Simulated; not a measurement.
Single-point calculation of Hf8S15 (part 2 of 2)

Continued. System: Hf8S15 (slab, 23 atoms in the cell). Method: DFT PBEsol+D3(BJ), scalar-relativistic, plane waves, PAW, spin-polarised; cutoff 420 eV, 12×12×1 k-mesh, Gaussian smearing of 0.05 eV, collinear spins. The structure derives from a Materials Project entry. It belongs to a series of runs on one base structure; here: S vacancy.

Geometry of the input (Å; fractional positions):
```
7.2793  0.0000  0.0000
-3.6397  6.3041  0.0000
0.0000  0.0000  26.9144
S  0.3333  0.1667  0.3344
S  0.3333  0.6667  0.3344
S  0.8333  0.1667  0.3344
S  0.8333  0.6667  0.3344
Hf 0.0000  0.0000  0.3875
Hf 0.0000  0.5000  0.3875
Hf 0.5000  0.0000  0.3875
Hf 0.5000  0.5000  0.3875
S  0.1667  0.3333  0.4406
S  0.1667  0.8333  0.4406
S  0.6667  0.3333  0.4406
S  0.6667  0.8333  0.4406
S  0.3333  0.1667  0.5378
S  0.3365  0.6682  0.5424
S  0.8318  0.1635  0.5424
S  0.8318  0.6682  0.5424
Hf 0.0124  0.0062  0.5919
Hf 0.0000  0.5000  0.5947
Hf 0.4938  0.0062  0.5919
Hf 0.4938  0.4876  0.5919
S  0.1690  0.3310  0.6469
S  0.1690  0.8379  0.6469
S  0.6621  0.3310  0.6469
```

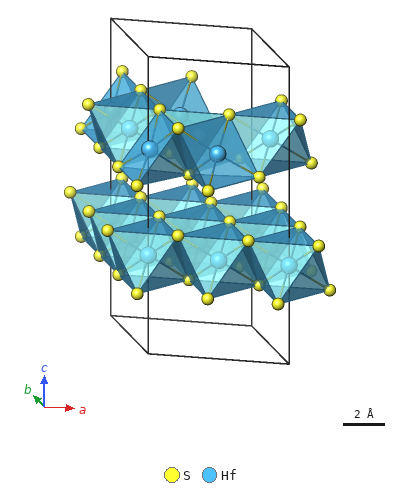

*The structure as given in the input (polyhedral view of the cell of the calculation, with the vacuum cut short, seen slightly off an axis; polyhedra are completed across the faces of the cell). An atom can appear more than once, as a periodic image.*

### Log, continued
```
  k-point 0 ↑: bands = ["-61.7549", "-61.7494", "-61.7494", "-61.6873", "-61.6205", "-61.6143", "-61.6112", "-61.6112", "-30.5821", "-30.5361", "-30.5361", "-30.4817", "-30.4817", "-30.4541", "-30.3981", "-30.3981", "-30.3950", "-30.3949", "-30.3560", "-30.3560", "-30.3296", "-30.3248", "-30.3248", "-30.3144", "-30.2788", "-30.2740", "-30.2740", "-30.2479", "-30.2479", "-30.2465", "-30.2033", "-30.2033", "-12.9212", "-12.6248", "-12.0724", "-11.9125", "-11.8663", "-11.8663", "-11.7883", "-11.7837",
      "-11.7837", "-11.7231", "-11.7231", "-11.7226", "-11.7036", "-11.7036", "-11.7000", "-11.6976", "-11.6935", "-11.6935", "-11.6867", "-11.6840", "-11.6840", "-11.6775", "-11.6775", "-11.6738", "-11.6735", "-11.6735", "-11.6533", "-11.6533", "-11.6473", "-11.6468", "-11.6340", "-11.6340", "-11.6339", "-11.6271", "-11.6252", "-11.6252", "-11.5866", "-11.5774", "-11.5738", "-11.5738", "-11.5723", "-11.5723", "-11.5717", "-11.5708", "-11.5681", "-11.5681", "-11.5662", "-11.5662",
      "-11.5637", "-11.5596", "-11.5596", "-11.5577", "-11.5565", "-11.5565", "-11.5521", "-11.5521", "-11.5516", "-11.5502", "-11.5481", "-11.5481", "-11.5445", "-11.5359", "-11.5359", "-11.4984", "-11.1684", "-11.0477", "-11.0477", "-10.9338", "-10.8578", "-10.8578", "-10.8537", "-4.8818", "-4.7186", "-4.7186", "-4.6743", "-4.6422", "-4.6422", "-4.4452", "-3.5655", "-3.2793", "-3.2005", "-3.2005", "-2.7967", "-2.7858", "-2.7858", "-2.6117", "-2.6117", "-2.5779",
      "-2.5062", "-2.5062", "-2.3169", "-2.3169", "-2.2885", "-2.2570", "-2.2570", "-2.2502", "-2.1082", "-2.1082", "-2.0654", "-2.0302", "-2.0302", "-1.4618", "-1.4618", "-1.3990", "-1.1803", "-0.9058", "-0.9058", "-0.9022", "-0.8659", "-0.8120", "-0.8120", "-0.4147", "-0.4147", "-0.3497", "0.1791", "0.1791", "0.9512", "1.2720", "1.3271", "1.3271", "1.4336", "1.4336", "1.4492", "2.0693", "2.0693", "2.2058", "2.2058", "2.8395",
      "3.0614", "3.9074", "3.9074", "4.0657", "4.0917", "4.1326", "4.1326", "4.2665", "4.2665", "4.2708", "4.2891", "4.2895", "4.2895", "4.3972", "4.3972", "5.3678", "5.7421", "5.8498", "5.8601", "5.8601"]
  k-point 1 ↑: bands = ["-61.7549", "-61.7494", "-61.7494", "-61.6873", "-61.6204", "-61.6143", "-61.6112", "-61.6112", "-30.5807", "-30.5342", "-30.5338", "-30.4820", "-30.4817", "-30.4532", "-30.3962", "-30.3960", "-30.3954", "-30.3925", "-30.3574", "-30.3562", "-30.3299", "-30.3276", "-30.3254", "-30.3138", "-30.2791", "-30.2744", "-30.2740", "-30.2498", "-30.2490", "-30.2465", "-30.2067", "-30.2040", "-12.9032", "-12.6058", "-12.0741", "-11.9140", "-11.8708", "-11.8673", "-11.7922", "-11.7877",
      "-11.7861", "-11.7272", "-11.7239", "-11.7228", "-11.7050", "-11.7041", "-11.6981", "-11.6974", "-11.6936", "-11.6934", "-11.6868", "-11.6841", "-11.6838", "-11.6778", "-11.6777", "-11.6758", "-11.6740", "-11.6698", "-11.6526", "-11.6522", "-11.6468", "-11.6443", "-11.6342", "-11.6317", "-11.6269", "-11.6254", "-11.6246", "-11.6189", "-11.5918", "-11.5864", "-11.5836", "-11.5811", "-11.5773", "-11.5739", "-11.5738", "-11.5717", "-11.5717", "-11.5716", "-11.5685", "-11.5679",
      "-11.5678", "-11.5658", "-11.5652", "-11.5595", "-11.5594", "-11.5576", "-11.5566", "-11.5565", "-11.5516", "-11.5515", "-11.5486", "-11.5449", "-11.5409", "-11.4988", "-11.4970", "-11.4779", "-11.1733", "-11.0671", "-11.0575", "-10.9387", "-10.8788", "-10.8677", "-10.8645", "-4.8419", "-4.6894", "-4.6868", "-4.6335", "-4.6081", "-4.5903", "-4.4230", "-3.5527", "-3.3107", "-3.2251", "-3.2161", "-2.8625", "-2.8103", "-2.7784", "-2.6353", "-2.6353", "-2.5524",
      "-2.5445", "-2.4947", "-2.3586", "-2.3238", "-2.2661", "-2.2647", "-2.2155", "-2.2131", "-2.1195", "-2.1043", "-2.0539", "-2.0284", "-2.0269", "-1.4595", "-1.4520", "-1.3492", "-1.2400", "-1.0002", "-0.9698", "-0.8988", "-0.8922", "-0.8236", "-0.8224", "-0.5506", "-0.4536", "-0.3056", "0.0328", "0.1220", "0.9948", "1.2735", "1.3644", "1.3928", "1.4501", "1.5205", "1.5293", "2.0598", "2.1009", "2.2269", "2.2755", "2.8440",
      "3.1003", "3.8456", "3.8972", "4.0510", "4.0747", "4.1150", "4.1333", "4.2239", "4.2259", "4.2424", "4.2752", "4.2835", "4.2875", "4.4234", "4.4392", "5.4146", "5.6199", "5.8351", "5.8393", "5.9137"]
  k-point 2 ↑: bands = ["-61.7547", "-61.7496", "-61.7494", "-61.6873", "-61.6202", "-61.6143", "-61.6114", "-61.6112", "-30.5769", "-30.5286", "-30.5272", "-30.4827", "-30.4817", "-30.4505", "-30.3997", "-30.3909", "-30.3891", "-30.3840", "-30.3615", "-30.3564", "-30.3367", "-30.3297", "-30.3272", "-30.3119", "-30.2800", "-30.2754", "-30.2741", "-30.2554", "-30.2543", "-30.2444", "-30.2165", "-30.2062", "-12.8506", "-12.5502", "-12.0814", "-11.9209", "-11.8818", "-11.8701", "-11.8094", "-11.7959",
      "-11.7813", "-11.7417", "-11.7252", "-11.7233", "-11.7058", "-11.7047", "-11.6973", "-11.6966", "-11.6937", "-11.6931", "-11.6867", "-11.6842", "-11.6836", "-11.6780", "-11.6775", "-11.6762", "-11.6747", "-11.6681", "-11.6516", "-11.6500", "-11.6463", "-11.6428", "-11.6350", "-11.6342", "-11.6306", "-11.6255", "-11.6253", "-11.6158", "-11.6144", "-11.5878", "-11.5869", "-11.5859", "-11.5775", "-11.5742", "-11.5737", "-11.5718", "-11.5713", "-11.5711", "-11.5684", "-11.5677",
      "-11.5670", "-11.5651", "-11.5627", "-11.5599", "-11.5596", "-11.5579", "-11.5571", "-11.5567", "-11.5523", "-11.5515", "-11.5486", "-11.5461", "-11.5356", "-11.4592", "-11.4431", "-11.4324", "-11.1889", "-11.1183", "-11.0861", "-10.9538", "-10.9360", "-10.8968", "-10.8938", "-4.7316", "-4.5945", "-4.5939", "-4.5319", "-4.5092", "-4.4326", "-4.3537", "-3.5198", "-3.3836", "-3.2845", "-3.2557", "-2.9567", "-2.8808", "-2.8459", "-2.7263", "-2.6440", "-2.6293",
      "-2.5025", "-2.4616", "-2.4108", "-2.3295", "-2.3262", "-2.2527", "-2.1865", "-2.1754", "-2.0992", "-2.0849", "-2.0274", "-2.0200", "-1.9761", "-1.4949", "-1.4542", "-1.3336", "-1.2499", "-1.2180", "-1.1856", "-0.9517", "-0.9207", "-0.8490", "-0.8480", "-0.7355", "-0.5493", "-0.3570", "-0.2181", "-0.0245", "1.0882", "1.2662", "1.4447", "1.4872", "1.5578", "1.7400", "1.7463", "2.0382", "2.1915", "2.2369", "2.4611", "2.8660",
      "3.2170", "3.7212", "3.8362", "3.9761", "4.0339", "4.0839", "4.1042", "4.1286", "4.1392", "4.1735", "4.2673", "4.2736", "4.2738", "4.4774", "4.5129", "5.3448", "5.5468", "5.7694", "5.7838", "5.9407"]
  k-point 18 ↓: bands = ["-61.6862", "-61.6834", "-61.6823", "-61.6716", "-61.6176", "-61.6128", "-61.6128", "-61.6101", "-30.4130", "-30.4111", "-30.3944", "-30.3900", "-30.3673", "-30.3603", "-30.3601", "-30.3429", "-30.3361", "-30.3360", "-30.3150", "-30.3149", "-30.3137", "-30.3060", "-30.3002", "-30.2922", "-30.2877", "-30.2876", "-30.2871", "-30.2695", "-30.2662", "-30.2395", "-30.2395", "-30.2374", "-12.3660", "-12.1770", "-12.1055", "-11.9690", "-11.9626", "-11.9091", "-11.8947", "-11.8257",
      "-11.8141", "-11.8082", "-11.7144", "-11.7130", "-11.7101", "-11.6857", "-11.6827", "-11.6821", "-11.6787", "-11.6762", "-11.6753", "-11.6717", "-11.6668", "-11.6658", "-11.6634", "-11.6612", "-11.6603", "-11.6558", "-11.6543", "-11.6538", "-11.6537", "-11.6406", "-11.6362", "-11.6344", "-11.6328", "-11.6269", "-11.6213", "-11.6213", "-11.5823", "-11.5774", "-11.5774", "-11.5730", "-11.5713", "-11.5695", "-11.5686", "-11.5679", "-11.5649", "-11.5641", "-11.5638", "-11.5600",
      "-11.5599", "-11.5598", "-11.5587", "-11.5583", "-11.5571", "-11.5570", "-11.5566", "-11.5566", "-11.5551", "-11.5494", "-11.5132", "-11.4652", "-11.4589", "-11.4411", "-11.3955", "-11.2818", "-11.2633", "-11.2476", "-11.1161", "-11.0986", "-11.0933", "-11.0915", "-11.0338", "-3.9122", "-3.8448", "-3.7861", "-3.7190", "-3.6715", "-3.6630", "-3.5412", "-3.4882", "-3.4863", "-3.4213", "-3.2769", "-3.2747", "-3.2640", "-3.2614", "-3.2262", "-3.0022", "-2.9224",
      "-2.8903", "-2.7372", "-2.6754", "-2.5115", "-2.4802", "-2.4257", "-2.3249", "-2.2282", "-2.1584", "-2.0127", "-1.9025", "-1.8899", "-1.8388", "-1.7252", "-1.7013", "-1.6389", "-1.5608", "-1.5397", "-1.4616", "-1.3871", "-1.3859", "-1.3830", "-1.2101", "-0.8817", "-0.5603", "-0.3405", "-0.3352", "-0.3321", "1.6926", "1.7407", "2.2779", "2.3607", "2.4600", "2.5248", "2.5768", "2.6019", "2.6085", "2.7932", "2.8472", "2.8710",
      "2.8864", "3.0022", "3.0711", "3.5557", "3.7115", "3.8233", "3.9003", "4.0124", "4.2490", "4.2959", "4.2963", "4.2983", "4.4537", "4.9624", "5.0425", "5.2744", "5.2914", "5.2921", "5.4490", "5.5941"]
--- Löwdin populations: 23 sites ---
  site symbol       q [e]    m [muB]
     0      S      6.2856     0.0001
     1      S      6.2850     0.0010
     2      S      6.2850     0.0010
     3      S      6.2850     0.0010
     4     Hf     25.2788     0.0028
     5     Hf     25.2785     0.0045
     6     Hf     25.2788     0.0028
     7     Hf     25.2788     0.0028
     8      S      6.3059     0.0001
     9      S      6.3059     0.0001
    10      S      6.3059     0.0001
    11      S      6.3017     0.0001
    12      S      6.1883     0.0795
    13      S      6.2712     0.0189
    14      S      6.2712     0.0189
    15      S      6.2712     0.0189
    16     Hf     25.3615     0.3470
    17     Hf     25.3184     0.0558
    18     Hf     25.3615     0.3470
    19     Hf     25.3615     0.3470
    20      S      6.2961     0.0060
    21      S      6.2961     0.0060
    22      S      6.2961     0.0060
  spilling = 0.004134 (of n_electrons = 298.000000)
--- Band densities, each state counted as filled ---
  window                                       electrons  max residual (eV)  cut levels
  e_range: [-2, -1]                  2.493056 + 2.493056             3.1e-9           0
  e_range: [-1, -0.5]                0.187500 + 0.000000             5.4e-9           0
  e_range: [-0.5, -0.25]             0.812500 + 0.006944             5.8e-9           0
  e_range: [-0.25, 0]                0.576389 + 0.263889             9.3e-9           0
  e_range: [0, 0.25]                 1.479167 + 1.916667             3.3e-6           0
  e_range: [0.25, 0.5]               1.375000 + 1.361111             3.3e-6           0
  e_range: [0.5, 1]                  4.111111 + 4.645833             3.5e-6           0
  e_range: [1, 1.5]                  2.743056 + 2.416667             3.3e-6           0
```

### File band_densities.tsv
```
# window	n_electrons_up	n_electrons_dn	max_residual_ev	n_cut_levels
# fermi_ev = 1.438838
# range_zeros_ev = 1.438838 1.438838
# range_zeros_ev: from where a range's energies are measured, in spin up and in spin down where the run solves two channels
e_range_-2_-1	2.493056	2.493056	3.142e-9	0
e_range_-1_-0.5	0.187500	0.000000	5.447e-9	0
e_range_-0.5_-0.25	0.812500	0.006944	5.828e-9	0
e_range_-0.25_0	0.576389	0.263889	9.303e-9	0
e_range_0_0.25	1.479167	1.916667	3.333e-6	0
e_range_0.25_0.5	1.375000	1.361111	3.294e-6	0
e_range_0.5_1	4.111111	4.645833	3.499e-6	0
e_range_1_1.5	2.743056	2.416667	3.320e-6	0
```

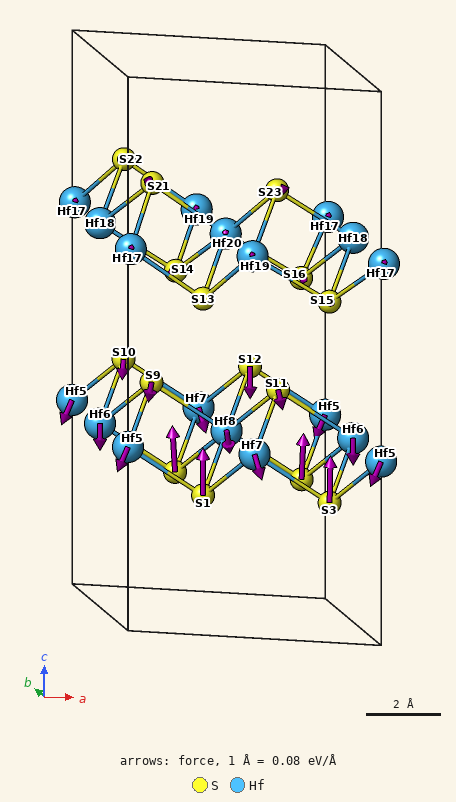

*Forces on the atoms as pink arrows (ball-and-stick view of the cell of the calculation, with the vacuum cut short, seen slightly off an axis; atoms are numbered from 1 in the order of the input); the smallest are left out.*

The largest act on S1 (0.11 eV/Å); S2, S3, S4 (0.10 eV/Å); S12 (0.07 eV/Å); Hf5, Hf6, Hf7, Hf8 (0.06 eV/Å), among others. The geometry is not a stationary point of this energy.

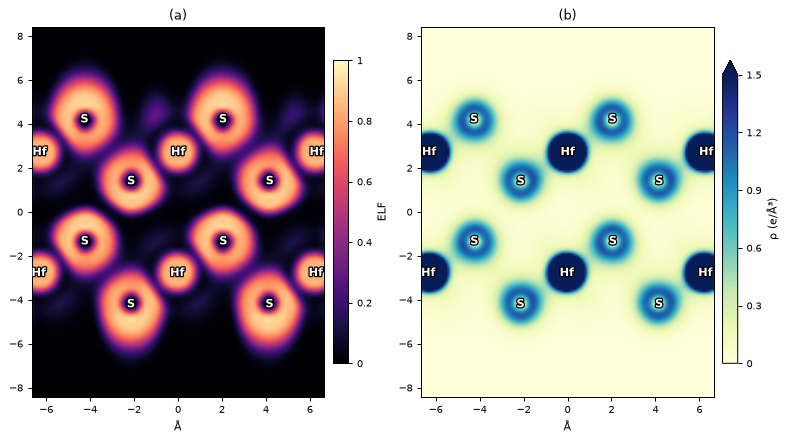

*(a) ELF; (b) valence pseudo-density on the (110) plane of the calculation cell, a cut from vacuum to vacuum.*

Atoms in the plane: S and Hf. Hf–S (2.51 Å): ρ is about 0.48 e/Å³ halfway; the ELF is about 0.40 at the midpoint (no shared pair; the contact is polar). Hf–S (2.54 Å): ρ is about 0.46 e/Å³ halfway; the ELF is about 0.40 at the midpoint (no shared pair; the contact is polar). The density dies away to nearly zero in the vacuum. The strong features right at Hf lie inside the PAW spheres (semicore, d or f shells) and say nothing about bonding. The plotted fields are those of the smooth pseudo-waves, so they aren't physical inside the PAW spheres.

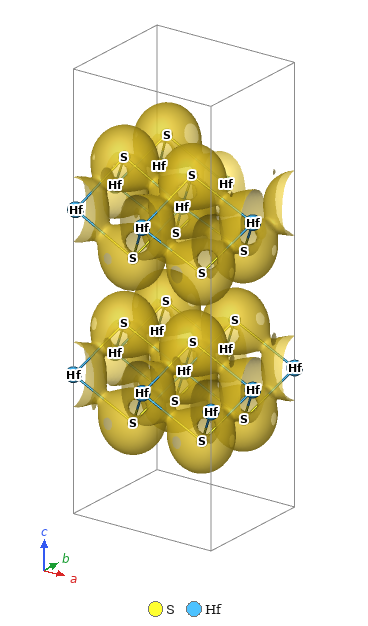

*Isosurface of the valence electron density at 0.4 e/Å³ (yellow), seen slightly off an axis. Sticks mark near contacts.*

At this value the density is joined into sheets; it holds about 85 % of the electrons treated as valence (semicore included). On the grid the lowest density along these lines, outside the cores, is 0.51 e/Å³ (Hf–S, 2.49 Å) and 0.46 e/Å³ (Hf–S, 2.54 Å).

### Summary

- outcome: converged
- electrons treated: 298
- free energy: −138096.9817 eV
- work function, top face: 4.80 eV
- work function, bottom face: 5.18 eV
- Fermi energy: 1.439 eV
- gap on the k-point mesh: none (metallic)
- net moment of the cell: 1.37 μB
- integrated absolute moment: 1.41 μB
- work function (upper face): 4.80 eV
- largest force (length of the vector): 0.107 eV/Å
- wall time: 12 min (CPU time 48 min)
- peak memory: 7.5 GiB

### Remarks

Warnings of the run: no lower state was ruled out; the exchange-correlation potential is rough where the density is thin. Spin–orbit coupling is left out, which matters for Hf.

Hardware used: 4 threads of Arm Neoverse V2. The host was shared, and the program was a development build.
